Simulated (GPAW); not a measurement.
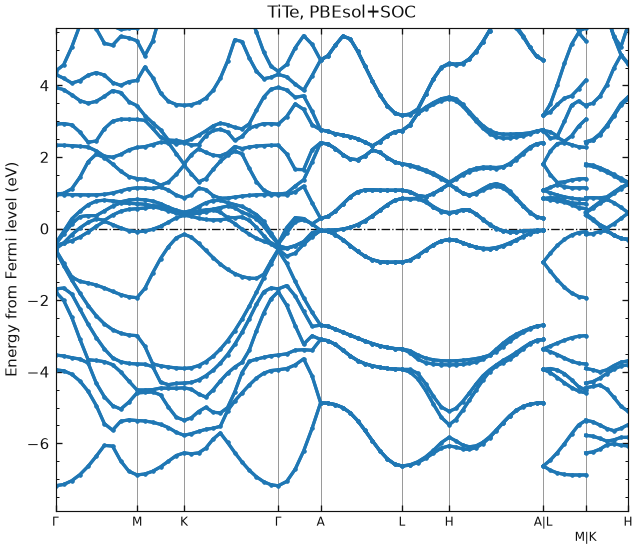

Band structure. Energies are counted from the Fermi level.

**What lattice type does the k path imply?**

A hexagonal (primitive) lattice: the path Γ–M–K–Γ–A–L–H–A|L–M|K–H runs through the special points of its Brillouin zone.

System: NiAs-type TiTe, space group P6_3/mmc (No. 194), 4 atoms in the cell; a = 3.842 Å, c = 6.403 Å (hexagonal axes).

Computed with GPAW 26.7.0: PBEsol, PAW data sets generated in the run's folder for this functional, spin-orbit coupling, no magnetisation, 8×8×4 k mesh, 600 eV cutoff, Fermi-Dirac smearing of 0.05 eV.

**Does this material conduct, going by its bands?**

A metal: bands cross the Fermi level along this path.

**Which levels at H lie nearest to the Fermi level?**

At H the nearest levels lie 0.30 eV below and 0.43 eV above the Fermi level.

Spin-orbit coupling was added after a scalar SCF, so levels and gaps hold it while energy, forces, pressure and moments don't. This program's spin-orbit splittings come out too wide for heavy elements. The k mesh is thin for a metal, so its Fermi level is uncertain. Bands are joined in order of energy, so crossings between the computed points show as kinks or gaps.

The PBEsol band structure behind this (4 atoms in its input) needed 3.6 min on one thread of Arm Neoverse V1. The host was shared with other jobs, which can slow a run.
